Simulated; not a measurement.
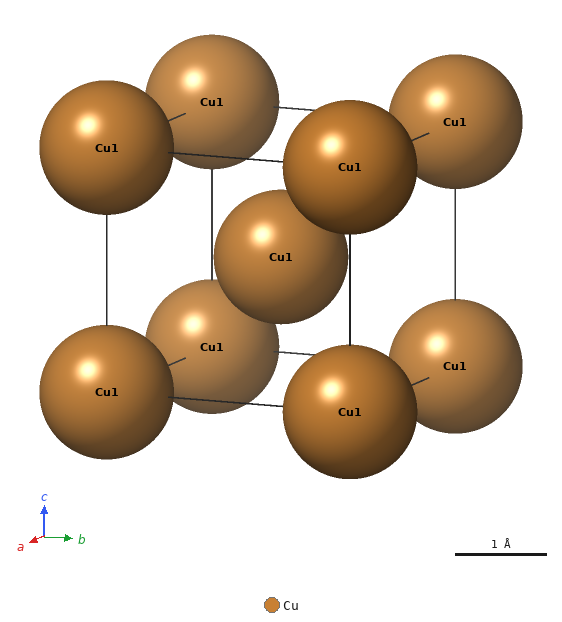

Fig. 1: The structure of the first run (spheres-only view of the cell 2 times as large as that of the calculation, set on its symmetry axes, seen slightly off an axis; atoms are numbered from 1 in the order of the input).

## Cu: one change and its effect

System: Cu (I4/mmm, 1 atom in the cell).
Method of the first run: DFT, LDA, plane waves, PAW, Ueff = 5 eV on Cu d, no spin polarisation.

The structure derives from a Materials Project entry. Text and figures count atoms from 1; the logs count them from 0 in places.

Input file, the first run:
```yaml
crystal:
  lattice:
    - [-1.469818827, 1.469818827, 1.3801589208]
    - [1.469818827, -1.469818827, 1.3801589208]
    - [1.469818827, 1.469818827, -1.3801589208]
  atoms:
    - { symbol: Cu, position: [0.0, 0.0, 0.0] }
kpoints:
  mp_grid: { grid: [16, 16, 16] }
scf:
  occupations: { method: fermi_dirac, width: 0.05 }
hamiltonian:
  xc: lda
  pseudopotentials: { kind: paw }
  hubbard: { sites: [{ species: Cu, l: d, u_eff: 5.0 }], double_counting: fll }
output:
  forces: true
  stress: true
  efg: { contact_densities: true }
relax:
  f_tol: 0.005
  max_steps: 80
  cell: {}
```

Command:
```bash
dft run input.yaml --threads 1 --pin off --max-ram 2048MiB --backend cpu --events-out ev --progress --plain --runs-dir out
```

Hardware: 1 thread of Intel Xeon (Granite Rapids), 64 GiB of memory available, shared host.

Output, shortened to warnings, some set-up lines, iterations and results (the first run):
```
Basis set: ecut = 420 eV, 225 PW (Γ)
Symmetry: 16 space group operations
k-points: 349 of 4096
Initial density: superposition of atomic densities (chi_scale 0.1, normalization cell)
[...]
SCF iter   1: F=—  HF=-6555.863239 eV  |F-HF|=—  |Δ(HF+E_count)|=         —  Δρ=2.00e-1  dr2=2.91e0  ethr=3.10e-3  ⟨swp⟩=5.3  Hψ=24336  notcnv=0
SCF iter   2: F=—  HF=-6555.998857 eV  |F-HF|=—  |Δ(HF+E_count)|=   1.36e-1  Δρ=1.74e-1  dr2=1.80e0  ethr=3.10e-3  ⟨swp⟩=2.9  Hψ=13485  notcnv=0  defer=111
SCF iter   3: F=—  HF=-6555.249737 eV  |F-HF|=—  |Δ(HF+E_count)|=   7.49e-1  Δρ=1.45e-2  dr2=2.11e-2  ethr=3.10e-3  ⟨swp⟩=3.0  Hψ=12232  notcnv=0  defer=120
SCF iter   4: F=—  HF=-6555.239416 eV  |F-HF|=—  |Δ(HF+E_count)|=   1.03e-2  Δρ=5.13e-3  dr2=2.28e-3  ethr=1.11e-4  ⟨swp⟩=2.9  Hψ=9173  notcnv=0  defer=120
SCF iter   5: F=—  HF=-6555.238831 eV  |F-HF|=—  |Δ(HF+E_count)|=   5.85e-4  Δρ=1.50e-3  dr2=1.32e-4  ethr=1.20e-5  ⟨swp⟩=2.4  Hψ=7018  notcnv=0  defer=120
[... 64 lines ...]
SCF iter   3: F=—  HF=-6555.268912 eV  |F-HF|=—  |Δ(HF+E_count)|=   1.51e-8  Δρ=9.48e-5  dr2=3.07e-7  ethr=2.61e-9  ⟨swp⟩=2.7  Hψ=7914  notcnv=0
SCF iter   4: F=—  HF=-6555.268912 eV  |F-HF|=—  |Δ(HF+E_count)|=   1.16e-7  Δρ=6.71e-6  dr2=6.80e-10  ethr=1.61e-9  ⟨swp⟩=2.1  Hψ=6909  notcnv=0
SCF iter   5: F=-6555.268912 eV  HF=-6555.268912 eV  |F-HF|=4.55e-12  |Δ(HF+E_count)|=  3.67e-10  Δρ=2.28e-7  dr2=1.64e-12  ethr=1.00e-12  ⟨swp⟩=4.5  Hψ=23567  notcnv=0
SCF 10 converged in 5 iterations: F = -6555.268912 eV  dr2 = 1.64e-12
relax step  10: F+E_penalty+E_count = -6555.26891160 eV  Δ(F+E_penalty+E_count) = +5.856e-4 eV  max|allowed force component| = 0.000e0 eV/Å  Δτ_max = 0.0000 Å  P = +0.015 GPa …
basis re-selected at this cell: Δ(F+E_penalty+E_count) = +5.856e-4 eV, ΔP = +0.014 GPa vs the last step (what re-selecting the basis moved, of the pressure what is left beyond the Pulay correction that the steps carried, after the strain that the cell walked since its last selection, with what the …
SCF converged after 5 iterations
Free energy (F): -6555.268912 eV
Harris-Foulkes:  -6555.268912 eV  (|F-HF|=4.55e-12)
Internal energy: -6555.266023 eV  (E = F + TS)
E sigma→0 (E₀):  -6555.267467 eV
Entropy (-TS):   -0.002889 eV (-2.889 meV/atom)
Fermi energy:    17.304041 eV
--- Per-component energies (eV) ---
  E_band       = -356.731787
  E_kinetic    = 302.594689
  E_local      = -3953.906246  (includes V_loc(G=0)·N_el)
  E_nonlocal   = 399.777941
  E_hartree    = 1747.573712
  E_xc         = -89.303034
  E_vxc        = -115.826935  (∫ρ·V_xc dr)
  E_hubbard    = 0.327468  (on-site DFT+U / exact-exchange correction)
  E_vhub       = -24.012956  (the Hubbard potential's part of the band-sum identity)
  E_paw        = -1597.883133  (= ΣΔE_a)
  E_vpaw       = -460.505991  (= ΣTr[D̂ρ^β])
  E_aug_tail   = 0.000262  (compensation charges beyond the density's cutoff)
  E_ewald      = -3364.897341
  E_core_change = 0.449660  (= ΣΔE_core)
  E_smearing   = -0.002889  (= −TS)
  E_closure    = 0.000000  (closes the sum)
  Σ components = -6555.268912   (vs F -6555.268912, Δ=0.00e0)
--- Forces (eV/Å), atoms counted from 1 ---
  atom   1  Cu     0.00000000     0.00000000    -0.00000000
  max |Σ_I F_I| component: 1.97e-31 eV/Å
--- Stress (GPa, compression-positive) ---
        0.017817       0.000000       0.000000
        0.000000       0.017817      -0.000000
        0.000000       0.000000       0.008705
  P = ⅓ Tr σ = 0.0148 GPa (0.148 kbar)
--- PAW observables at the nuclei: V_zz in 10²¹ V/m², potentials from the cell's mean, atoms counted from 1 ---
  atom   1  Cu V_zz =    -0.023100   η = 0.0000   by run symmetry: allowed
            electrostatic potential = -3763.073809 V   contact ρ = 146777.926188 e/Å³
Occupation matrices written to [file]
--- Relaxed structure (9 steps of the walk, 8 accepted, 1 SCFs on fresh bases) ---
  F+E_penalty+E_count = -6555.26891160 eV   max|allowed force component| = 0.000e0 eV/Å   (the final SCF, on the basis selected at the relaxed cell)
  cell:  # Å, volume = 11.0960 Å³
[...]
```

For the second run the input was changed thus:
```diff
-  hubbard: { sites: [{ species: Cu, l: d, u_eff: 5.0 }], double_counting: fll }
```

Predict how the results change.

The total energies belong to different models, so their difference says nothing on which is more stable or more accurate. The volume per atom goes from 11.10 to 10.93 Å³. The SCF takes 61 iterations over all geometry steps against 54. On the same kind of shared host the second run took about 0.53 times as long. The two runs start from different initial densities, which also moves the count.

Output, shortened to warnings, some set-up lines, iterations and results (the second run):
```
Basis set: ecut = 420 eV, 225 PW (Γ)
Symmetry: 16 space group operations
k-points: 349 of 4096
Initial density: superposition of atomic densities (neutral atoms: chi_scale 0, normalization atom), corrected by the library's trained network
[...]
SCF iter   1: F=—  HF=-6555.642042 eV  |F-HF|=—  |Δ(HF+E_count)|=         —  Δρ=2.49e-2  dr2=3.36e-2  ethr=1.77e-3  ⟨swp⟩=5.5  Hψ=24709  notcnv=0
SCF iter   2: F=—  HF=-6555.633879 eV  |F-HF|=—  |Δ(HF+E_count)|=   8.16e-3  Δρ=1.68e-3  dr2=2.51e-4  ethr=1.77e-4  ⟨swp⟩=2.8  Hψ=10725  notcnv=0  defer=100
SCF iter   3: F=—  HF=-6555.633860 eV  |F-HF|=—  |Δ(HF+E_count)|=   1.82e-5  Δρ=1.47e-3  dr2=6.99e-5  ethr=1.32e-6  ⟨swp⟩=2.1  Hψ=7691  notcnv=0  defer=100
SCF iter   4: F=—  HF=-6555.633908 eV  |F-HF|=—  |Δ(HF+E_count)|=   4.79e-5  Δρ=3.59e-5  dr2=8.27e-8  ethr=3.68e-7  ⟨swp⟩=1.0  Hψ=4785  notcnv=0  defer=100
SCF iter   5: F=-6555.633908 eV  HF=-6555.633908 eV  |F-HF|=5.14e-10  |Δ(HF+E_count)|=   9.06e-8  Δρ=4.61e-6  dr2=1.03e-9  ethr=4.35e-10  ⟨swp⟩=2.0  Hψ=8038  notcnv=0  …
[... 71 lines ...]
SCF iter   4: F=—  HF=-6555.678811 eV  |F-HF|=—  |Δ(HF+E_count)|=  3.63e-10  Δρ=2.51e-6  dr2=9.43e-11  ethr=9.46e-11  ⟨swp⟩=2.6  Hψ=7471  notcnv=0
SCF iter   5: F=-6555.678811 eV  HF=-6555.678811 eV  |F-HF|=2.73e-12  |Δ(HF+E_count)|=  6.09e-11  Δρ=8.90e-8  dr2=4.88e-13  ethr=1.00e-12  ⟨swp⟩=1.3  Hψ=4986  notcnv=0
SCF iter   6: F=-6555.678811 eV  HF=-6555.678811 eV  |F-HF|=9.09e-13  |Δ(HF+E_count)|=    0.00e0  Δρ=3.91e-9  dr2=6.19e-16  ethr=1.00e-12  ⟨swp⟩=3.6  Hψ=18524  notcnv=0
SCF 10 converged in 6 iterations: F = -6555.678811 eV  dr2 = 6.19e-16
relax step  10: F+E_penalty+E_count = -6555.67881085 eV  Δ(F+E_penalty+E_count) = +6.538e-4 eV  max|allowed force component| = 0.000e0 eV/Å  Δτ_max = 0.0000 Å  P = +0.037 GPa …
basis re-selected at this cell: Δ(F+E_penalty+E_count) = +6.538e-4 eV, ΔP = +0.009 GPa vs the last step (what re-selecting the basis moved, of the pressure what is left beyond the Pulay correction that the steps carried, after the strain that the cell walked since its last selection, with what the …
SCF converged after 6 iterations
Free energy (F): -6555.678811 eV
Harris-Foulkes:  -6555.678811 eV  (|F-HF|=9.09e-13)
Internal energy: -6555.675443 eV  (E = F + TS)
E sigma→0 (E₀):  -6555.677127 eV
Entropy (-TS):   -0.003368 eV (-3.368 meV/atom)
Fermi energy:    18.083090 eV
--- Per-component energies (eV) ---
  E_band       = -335.609287
  E_kinetic    = 301.533989
  E_local      = -3910.787410  (includes V_loc(G=0)·N_el)
  E_nonlocal   = 393.459743
  E_hartree    = 1723.580843
  E_xc         = -89.872133
  E_vxc        = -116.570523  (∫ρ·V_xc dr)
  E_paw        = -1592.385519  (= ΣΔE_a)
  E_vpaw       = -450.407045  (= ΣTr[D̂ρ^β])
  E_aug_tail   = 0.000270  (compensation charges beyond the density's cutoff)
  E_ewald      = -3381.654887
  E_core_change = 0.449660  (= ΣΔE_core)
  E_smearing   = -0.003368  (= −TS)
  E_closure    = 0.000000  (closes the sum)
  Σ components = -6555.678811   (vs F -6555.678811, Δ=0.00e0)
--- Forces (eV/Å), atoms counted from 1 ---
  atom   1  Cu     0.00000000     0.00000000     0.00000000
  max |Σ_I F_I| component: 2.96e-31 eV/Å
--- Stress (GPa, compression-positive) ---
        0.049815       0.000000       0.000000
        0.000000       0.049815       0.000000
        0.000000       0.000000       0.012592
  P = ⅓ Tr σ = 0.0374 GPa (0.374 kbar)
--- PAW observables at the nuclei: V_zz in 10²¹ V/m², potentials from the cell's mean, atoms counted from 1 ---
  atom   1  Cu V_zz =    -0.058622   η = 0.0000   by run symmetry: allowed
            electrostatic potential = -3762.823252 V   contact ρ = 146782.919931 e/Å³
--- Relaxed structure (9 steps of the walk, 8 accepted, 1 SCFs on fresh bases) ---
  F+E_penalty+E_count = -6555.67881085 eV   max|allowed force component| = 0.000e0 eV/Å   (the final SCF, on the basis selected at the relaxed cell)
  cell:  # Å, volume = 10.9332 Å³
    - [-1.4440723036205716, 1.4440723036205716, 1.310724436495775]
    - [1.4440723036205716, -1.4440723036205716, 1.310724436495775]
    - [1.4440723036205716, 1.4440723036205716, -1.310724436495775]
  atoms:
[...]
```

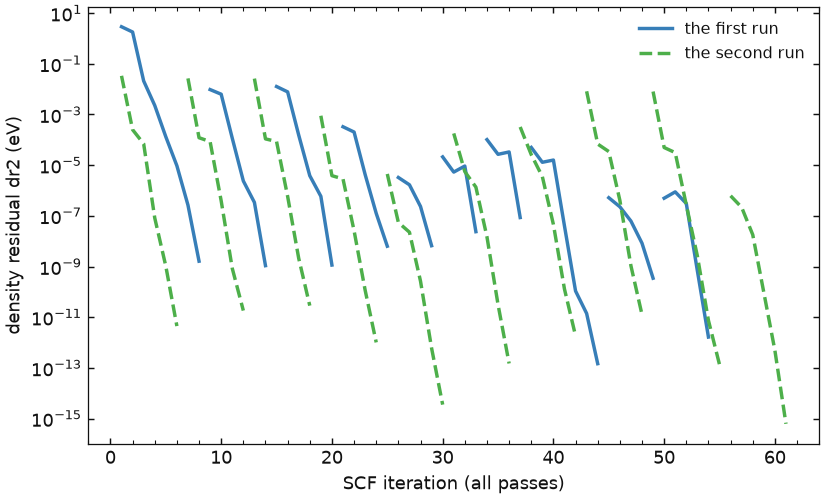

Fig. 2: Convergence of the two runs: density residual dr2 against the SCF iteration. A break in a curve parts two SCF passes. The first run takes 54 iterations in all, and the second run takes 61.

The two runs side by side:

```csv
quantity,the first run,the second run
outcome,converged,converged
free energy per atom (eV),−6555.2689,−6555.6788
"energy per atom, smearing taken to zero (eV)",−6555.2675,−6555.6771
pressure (GPa),0.01,0.04
volume per atom (Å³),11.10,10.93
largest force (eV/Å),0.000,0.000
SCF iterations,54,61
irreducible k-points,349,349
wall time (shared host),31 s,16 s
```
